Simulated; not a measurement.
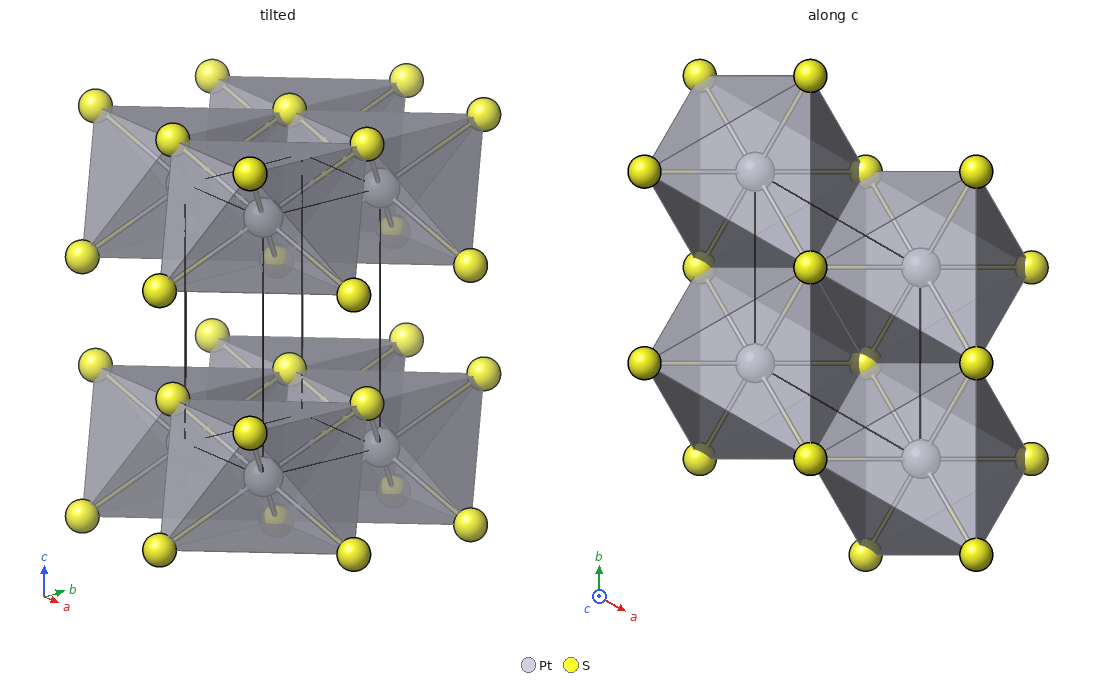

A polyhedral rendering, viewed slightly off an axis and along the c axis. The frame is the simulation cell; atoms at its boundary are shown with their periodic copies. A few atoms beyond the faces are included.

Here is the input:
```yaml
crystal:
  lattice:
    - [3.5431994758, 0.0, 0.0]
    - [-1.7715997379, 3.0685007567, 0.0]
    - [0.0, 0.0, 4.78686]
  atoms:
    - { symbol: Pt, position: [0.0, 0.0, 0.0] }
    - { symbol: S, position: [0.3333333333, 0.6666666667, 0.25] }
    - { symbol: S, position: [0.6666666667, 0.3333333333, 0.75] }
basis:
  ecutwfc: 420
kpoints:
  mp_grid: { grid: [12, 12, 8] }
hamiltonian:
  xc: lda
scf:
  occupations: { method: gaussian, width: 0.05 }
output:
  forces: true
  stress: true
  eigenvalues: true
```

Setup: DFT LDA, scalar-relativistic, plane waves, PAW; plane waves up to 420 eV, k-mesh 12×12×8, Gaussian smearing of 0.05 eV, no spin polarisation.

**What does the calculation say: metal or gapped?**

A semiconductor at this level, with a gap of 0.29 eV on the k-mesh (the true edges may lie between mesh points, so the gap can be somewhat smaller).

**What pressure does the calculation give for this cell?**

The computed pressure is -0.1 GPa, close to zero. The stress isn't hydrostatic: its largest component is 1.0 GPa in size.

Starting structure: a structure as deposited in the Crystallography Open Database. The cell was then strained or its atoms displaced on purpose. An electronic-structure calculation with the program was run on it.

Timing: the LDA single point behind this (3 atoms in its input) took 5.9 s of wall time on one thread (processor not recorded). The program was a development build.
